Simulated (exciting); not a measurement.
# MgPd: 7 runs along one coordinate

System: MgPd (2 atoms in the cell).
Method: Kohn-Sham DFT of a periodic cell, PBEsol, all-electron LAPW+lo, shipped species files, no spin polarisation (exciting sodium).

The 7 runs differ only in the geometry, by an even scaling of the cell at fixed fractional positions. The structure derives from an entry of the Crystallography Open Database.

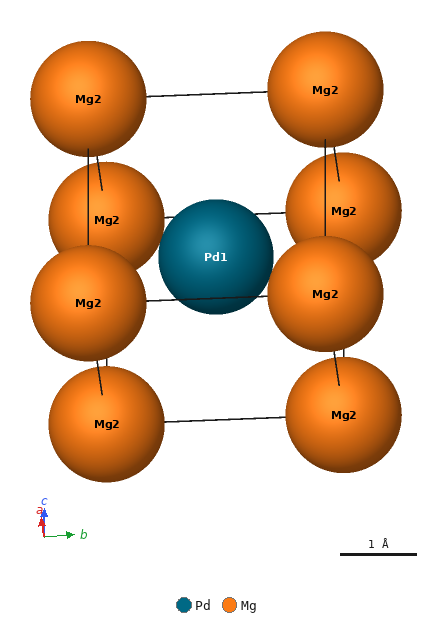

Figure 1. The structure of run 4 (spheres-only view of the cell of the calculation, seen at an oblique angle; atoms are numbered from 1 in the order of the input). An atom can appear more than once, as a periodic image.

### Input of run 4
```
<input>
  <title>MgPd</title>
  <structure speciespath="./" tshift="false">
    <crystal scale="1">
      <basevect>5.971534553817 0.000000000000 0.000000000000</basevect>
      <basevect>0.000000000000 5.971534553817 0.000000000000</basevect>
      <basevect>0.000000000000 0.000000000000 5.971534553817</basevect>
    </crystal>
    <species speciesfile="Pd.xml" rmt="2.3">
      <atom coord="0.500000000000 0.500000000000 0.500000000000"/>
    </species>
    <species speciesfile="Mg.xml" rmt="2">
      <atom coord="0.000000000000 0.000000000000 0.000000000000"/>
    </species>
  </structure>
  <groundstate do="fromscratch" ngridk="8 8 8" rgkmax="7.8" gmaxvr="14" lmaxapw="10" lmaxmat="10" lmaxvr="8" xctype="GGA_PBE_SOL" stype="Fermi Dirac" swidth="0.00183747" nempty="14" ValenceRelativity="iora*" epsengy="1e-05" epspot="1e-05" maxscl="60" tforce="true" outputlevel="normal"/>
</input>
```

Command:
```bash
OMP_NUM_THREADS=1 exciting_smp
```

Lattice vectors (Å) and fractional positions of run 4:
```
   3.160000    0.000000    0.000000
   0.000000    3.160000    0.000000
   0.000000    0.000000    3.160000
Pd  0.500000  0.500000  0.500000
Mg  0.000000  0.000000  0.000000
```

Run 5 has the same physical settings and fractional positions; its lattice vectors (Å) are:
```
   3.180928    0.000000    0.000000
   0.000000    3.180928    0.000000
   0.000000    0.000000    3.180928
```

### Results, with one run withheld

| run | volume per atom (Å³) | free energy per atom, from the lowest run given (meV) |
| --- | --- | --- |
| 1 | 14.831 | 12.12 |
| 2 | 15.146 | 3.37 |
| 3 | 15.462 | 0.00 |
| 4 | 15.777 | 0.85 |
| 5 | 16.093 | ? |
| 6 | 16.408 | 13.25 |
| 7 | 16.724 | 24.42 |

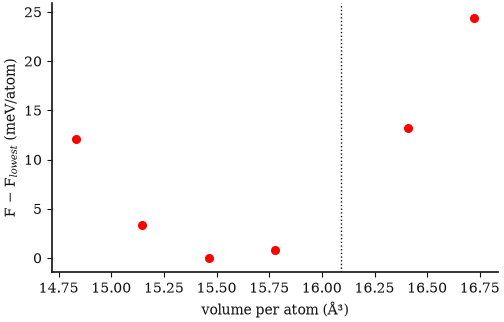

Figure 2. Free energy per atom of the runs given; the dotted line marks run 5.

What should run 5 give?

A cubic polynomial in V^(−2/3) (the Birch–Murnaghan form), fitted to the 6 runs given, misses them by at most 0.15 meV per atom. With x = V^(−2/3) − 0.15948 Å⁻², it reads F = 0.18348 − 874.55 x + 4.4017e+05 x² + 1.987e+06 x³ (meV per atom). At run 5 it gives 5.39 meV per atom, and the run itself gives 5.28. The fit has its minimum at 15.557 Å³ per atom, where V d²F/dV² gives 105 GPa: the bulk modulus at this level, since symmetry fixes the shape and the positions.

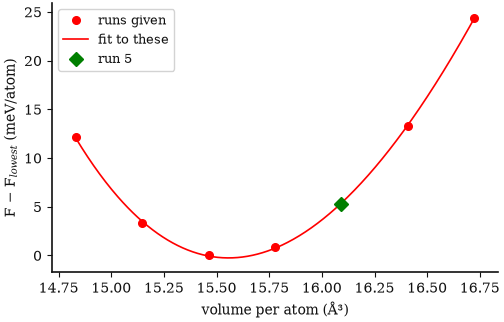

Figure 3. The fit and the withheld run.

### Some lines of the output (run 5)
```
[...]
 DOS at Fermi energy (states/Ha/cell)       :        33.01243979
 Absolute change in total energy   (target) :  0.165826E-05  ( 0.100000E-04)
 Total energy                               :     -5244.56858288
 Fermi energy                               :         0.25509813
 DOS at Fermi energy (states/Ha/cell)       :        33.01242624
 Absolute change in total energy   (target) :  0.403442E-04  ( 0.100000E-04)
 Total energy                               :     -5244.56858067
 DOS at Fermi energy (states/Ha/cell)       :        33.01242706
 Absolute change in total energy   (target) :  0.221055E-05  ( 0.100000E-04)
 Total energy                               :     -5244.56858134
 DOS at Fermi energy (states/Ha/cell)       :        33.01242680
 Absolute change in total energy   (target) :  0.666696E-06  ( 0.100000E-04)
 Total energy                               :     -5244.56858131
 DOS at Fermi energy (states/Ha/cell)       :        33.01242681
```

Wall times with 2 atoms in the input: PBEsol single point, 53 s; PBEsol equation of state (6 runs), 47 to 61 s each. They ran on one thread of Intel Xeon Platinum 8375C (Ice Lake). Each time covers all that its run computed. The hosts were shared, so the times are rough.
